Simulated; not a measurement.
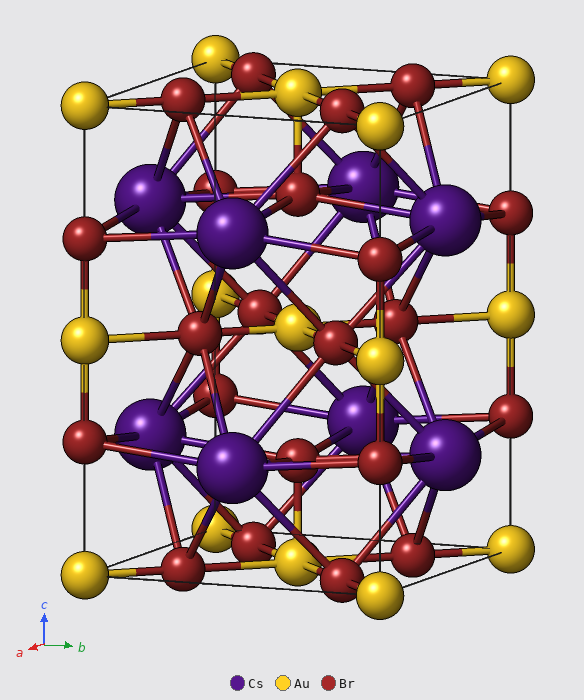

View slightly off an axis, drawn as a ball-and-stick model. The frame is the conventional unit cell; atoms at its boundary are shown with their periodic copies.

The box has a = 7.645 Å, b = 7.645 Å, c = 11.262 Å, α = 90.00°, β = 90.00°, γ = 90.00°.

Connected in the drawing: Au–Br up to 3.14 Å, Br–Cs up to 4.73 Å (cut-off distances).

The composition is CsAuBr$_{3}$.

> Give the crystal system and centring.

Body-centred tetragonal.

> What space-group symmetry does the structure have?

I4/mmm (No. 139), with Cs on 4d, Au on 2a, Au on 2b, Br on 8h and Br on 4e.

The starting point was a measured structure from the Crystallography Open Database. This is the structure after a relaxation with DFT PBEsol, scalar-relativistic, plane waves, PAW.

Run time: the PBEsol cell relaxation behind this (10 atoms in its input) took 93 s (wall time) on 2 threads of Arm Neoverse V2, with a peak memory of 1.2 GiB. The host was shared, so the time is rough. The program was a development build.
